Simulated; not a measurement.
**InGaP$_{2}$: a changed input and its effect**

System: InGaP$_{2}$ (R3m, 4 atoms in the cell).
Method of the first run: Kohn-Sham DFT of a periodic cell, PBE, built-in PAW, no spin polarisation.

The structure derives from a Materials Project entry. Text and figures count atoms from 1; the logs count them from 0 in places.

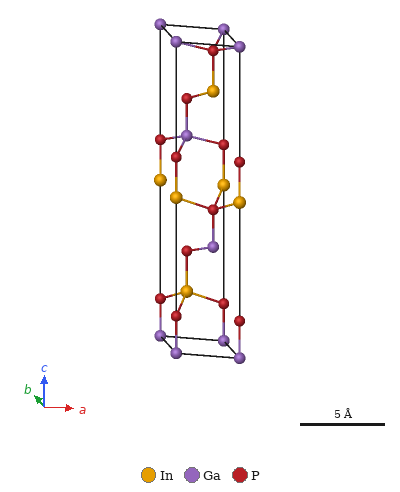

**Figure 1.** The structure as given in the input (ball-and-stick view of the cell 3 times as large as that of the calculation, set on its symmetry axes, seen slightly off an axis). An atom can appear more than once, as a periodic image. Near neighbours in the periodic cell (some may lie outside the picture): In has 4 P at 2.47 to 2.53 Å; Ga has 4 P at 2.33 to 2.40 Å; P has 3 Ga at 2.40 Å and 1 In at 2.53 Å; P has 1 Ga at 2.33 Å and 3 In at 2.47 Å.

Input file, the first run:
```yaml
crystal:
  lattice:
    - [1.9859852183, 1.1466091004, 6.4989100205]
    - [-1.9859852183, 1.1466091004, 6.4989100205]
    - [0.0, -2.2932182008, 6.4989100205]
  atoms:
    - { symbol: In, position: [0.499753, 0.499753, 0.499753] }
    - { symbol: Ga, position: [0.999781, 0.999781, 0.999781] }
    - { symbol: P, position: [0.370042, 0.370042, 0.370042] }
    - { symbol: P, position: [0.880425, 0.880425, 0.880425] }
hamiltonian:
  xc: pbe
  pseudopotentials: { kind: paw }
kpoints:
  mp_grid: { grid: [8, 8, 8] }
scf:
  occupations: { method: fermi_dirac, width: 0.05 }
output:
  forces: true
  stress: true
  eigenvalues: true
```

Launched with:
```bash
dft run input.yaml --threads 2 --pin off --max-ram 5632MiB --backend cpu --events-out ev --progress --plain --runs-dir out
```

Hardware: 2 threads of Arm Neoverse V1, 24 GiB of memory available, shared host.

Output, shortened to warnings, some set-up lines, iterations and results (the first run):
```
Basis set: ecut = 420 eV, 1755 PW (Γ), FFT grids on a1−a3, a2−a3, a3, exchange–correlation on 54×54×96 points (8 copies of the dense FFT grid, shifted against one another)
Symmetry: 6 space group operations
k-points: 65 of 512 (time reversal used)
Initial density: superposition of atomic densities (neutral atoms: chi_scale 0, normalization atom), corrected by the library's trained network
[...]
SCF iter   1: F=—  HF=-10893.342830 eV  |F-HF|=—  |Δ(HF+E_count)|=         —  Δρ=1.70e-3  dr2=5.72e-3  ethr=1.77e-3  ⟨swp⟩=6.6  Hψ=7557  notcnv=0
SCF iter   2: F=—  HF=-10893.337518 eV  |F-HF|=—  |Δ(HF+E_count)|=   5.31e-3  Δρ=9.95e-4  dr2=1.14e-3  ethr=1.59e-5  ⟨swp⟩=2.4  Hψ=3221  notcnv=0
SCF iter   3: F=—  HF=-10893.337318 eV  |F-HF|=—  |Δ(HF+E_count)|=   2.00e-4  Δρ=4.08e-4  dr2=2.62e-4  ethr=3.17e-6  ⟨swp⟩=2.0  Hψ=2555  notcnv=0
SCF iter   4: F=—  HF=-10893.337341 eV  |F-HF|=—  |Δ(HF+E_count)|=   2.27e-5  Δρ=1.76e-4  dr2=4.08e-5  ethr=7.27e-7  ⟨swp⟩=2.0  Hψ=2624  notcnv=0
SCF iter   5: F=—  HF=-10893.337366 eV  |F-HF|=—  |Δ(HF+E_count)|=   2.48e-5  Δρ=7.56e-5  dr2=7.26e-6  ethr=1.13e-7  ⟨swp⟩=3.0  Hψ=2697  notcnv=0
SCF iter   6: F=—  HF=-10893.337375 eV  |F-HF|=—  |Δ(HF+E_count)|=   9.09e-6  Δρ=2.26e-5  dr2=6.34e-7  ethr=2.02e-8  ⟨swp⟩=2.0  Hψ=2631  notcnv=0
SCF iter   7: F=-10893.337376 eV  HF=-10893.337376 eV  |F-HF|=1.40e-8  |Δ(HF+E_count)|=   1.02e-6  Δρ=6.17e-6  dr2=4.89e-8  ethr=2.78e-10  ⟨swp⟩=4.6  Hψ=7853  notcnv=0
SCF 1 converged in 7 iterations: F = -10893.337376 eV  dr2 = 4.89e-8
SCF converged after 7 iterations
Free energy (F): -10893.337376 eV
Harris-Foulkes:  -10893.337376 eV  (|F-HF|=1.40e-8)
Internal energy: -10893.337375 eV  (E = F + TS)
E sigma→0 (E₀):  -10893.337375 eV
Entropy (-TS):   -0.000001 eV (-0.000 meV/atom)
Fermi energy:    7.898963 eV
--- Per-component energies (eV) ---
  E_band       = -102.031828
  E_kinetic    = 501.408022
  E_local      = -3586.870513  (includes V_loc(G=0)·N_el)
  E_nonlocal   = 860.701589
  E_hartree    = 1567.157720
  E_xc         = -407.979666
  E_vxc        = -279.710468  (∫ρ·V_xc dr)
  E_paw        = -7283.904665  (= ΣΔE_a)
  E_vpaw       = -731.879725  (= ΣTr[D̂ρ^β])
  E_aug_tail   = -0.000075  (compensation charges beyond the density's cutoff)
  E_ewald      = -2543.849787
  E_smearing   = -0.000001  (= −TS)
  E_closure    = -0.000000  (closes the sum)
  Σ components = -10893.337376   (vs F -10893.337376, Δ=0.00e0)
--- Forces (eV/Å), atoms counted from 1 ---
  atom   1  In    -0.00000000     0.00000000    -0.17011493
  atom   2  Ga     0.00000000     0.00000000     0.10519073
  atom   3  P      0.00000000     0.00000000    -0.00670377
  atom   4  P      0.00000000     0.00000000     0.07165584
  max |Σ_I F_I| component: 2.79e-5 eV/Å
--- Stress (GPa, compression-positive) ---
        4.798266       0.000000       0.000000
        0.000000       4.798266       0.000000
        0.000000       0.000000       4.999266
  P = ⅓ Tr σ = 4.8653 GPa (48.653 kbar)
```

For the second run the input was changed thus:
```diff
-  xc: pbe
+  xc: lda
-  mp_grid: { grid: [8, 8, 8] }
+  mp_grid: { grid: [7, 7, 7] }
```

How does the second run compare with the first run?

The total energies belong to different methods, so their difference says nothing on which is more stable or more accurate. The gap on the mesh goes from 0.88 to 0.69 eV. The pressure goes from 4.87 to −0.20 GPa. The largest force goes from 0.170 to 0.109 eV/Å. The functional changes from PBE to LDA. The number of SCF iterations is the same. The irreducible k-points go from 65 to 44. On the same kind of shared host the second run took about 0.68 times as long.

Output, shortened to warnings, some set-up lines, iterations and results (the second run):
```
Basis set: ecut = 420 eV, 1755 PW (Γ), FFT grids on a1−a3, a2−a3, a3
Symmetry: 6 space group operations
k-points: 44 of 343 (time reversal used)
Initial density: superposition of atomic densities (neutral atoms: chi_scale 0, normalization atom), corrected by the library's trained network
[...]
SCF iter   1: F=—  HF=-10617.184241 eV  |F-HF|=—  |Δ(HF+E_count)|=         —  Δρ=7.56e-3  dr2=4.95e-2  ethr=1.77e-3  ⟨swp⟩=6.7  Hψ=5338  notcnv=0
SCF iter   2: F=—  HF=-10617.168664 eV  |F-HF|=—  |Δ(HF+E_count)|=   1.56e-2  Δρ=3.47e-3  dr2=9.33e-3  ethr=1.38e-4  ⟨swp⟩=2.0  Hψ=1667  notcnv=0
SCF iter   3: F=—  HF=-10617.166142 eV  |F-HF|=—  |Δ(HF+E_count)|=   2.52e-3  Δρ=7.75e-4  dr2=5.24e-4  ethr=2.59e-5  ⟨swp⟩=2.0  Hψ=1750  notcnv=0
SCF iter   4: F=—  HF=-10617.165943 eV  |F-HF|=—  |Δ(HF+E_count)|=   1.99e-4  Δρ=3.57e-4  dr2=1.17e-4  ethr=1.46e-6  ⟨swp⟩=2.0  Hψ=1768  notcnv=0
SCF iter   5: F=—  HF=-10617.165907 eV  |F-HF|=—  |Δ(HF+E_count)|=   3.57e-5  Δρ=1.02e-4  dr2=1.30e-5  ethr=3.25e-7  ⟨swp⟩=2.1  Hψ=1684  notcnv=0
SCF iter   6: F=—  HF=-10617.165908 eV  |F-HF|=—  |Δ(HF+E_count)|=   5.10e-7  Δρ=2.02e-5  dr2=4.91e-7  ethr=3.61e-8  ⟨swp⟩=2.1  Hψ=1767  notcnv=0
SCF iter   7: F=-10617.165908 eV  HF=-10617.165908 eV  |F-HF|=7.38e-9  |Δ(HF+E_count)|=   1.43e-7  Δρ=4.28e-6  dr2=2.34e-8  ethr=2.78e-10  ⟨swp⟩=7.4  Hψ=4590  notcnv=0
SCF 1 converged in 7 iterations: F = -10617.165908 eV  dr2 = 2.34e-8
SCF converged after 7 iterations
Free energy (F): -10617.165908 eV
Harris-Foulkes:  -10617.165908 eV  (|F-HF|=7.38e-9)
Internal energy: -10617.165899 eV  (E = F + TS)
E sigma→0 (E₀):  -10617.165904 eV
Entropy (-TS):   -0.000008 eV (-0.002 meV/atom)
Fermi energy:    7.549399 eV
--- Per-component energies (eV) ---
  E_band       = -113.141039
  E_kinetic    = 502.359394
  E_local      = -3596.891312  (includes V_loc(G=0)·N_el)
  E_nonlocal   = 868.005058
  E_hartree    = 1565.556400
  E_xc         = -404.972873
  E_vxc        = -281.859056  (∫ρ·V_xc dr)
  E_paw        = -7009.620407  (= ΣΔE_a)
  E_vpaw       = -735.867541  (= ΣTr[D̂ρ^β])
  E_aug_tail   = -0.000090  (compensation charges beyond the density's cutoff)
  E_ewald      = -2543.849787
  E_core_change = 2.247719  (= ΣΔE_core)
  E_smearing   = -0.000008  (= −TS)
  E_closure    = -0.000000  (closes the sum)
  Σ components = -10617.165908   (vs F -10617.165908, Δ=0.00e0)
--- Forces (eV/Å), atoms counted from 1 ---
  atom   1  In     0.00000000     0.00000000    -0.10869503
  atom   2  Ga     0.00000000     0.00000000     0.05017053
  atom   3  P      0.00000000    -0.00000000     0.01991452
  atom   4  P      0.00000000    -0.00000000     0.03860785
  max |Σ_I F_I| component: 2.14e-6 eV/Å
--- Stress (GPa, compression-positive) ---
       -0.222825       0.000000       0.000000
        0.000000      -0.222825      -0.000000
        0.000000      -0.000000      -0.162731
  P = ⅓ Tr σ = -0.2028 GPa (-2.028 kbar)
```

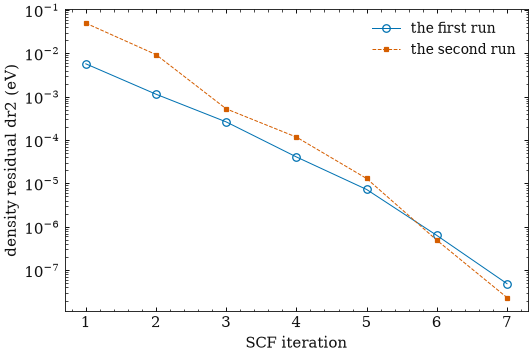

**Figure 2.** Convergence of the two runs: density residual dr2 against the SCF iteration. The first run takes 7 iterations in all, and the second run takes 7.

The two runs side by side:

```tsv
quantity	the first run	the second run
outcome	converged	converged
free energy per atom (eV)	−2723.3343	−2654.2915
gap on the mesh (eV)	0.88	0.69
pressure (GPa)	4.87	−0.20
largest force (eV/Å)	0.170	0.109
SCF iterations	7	7
irreducible k-points	65	44
plane waves at Γ	1755	1755
wall time (shared host)	7.7 s	5.3 s
```
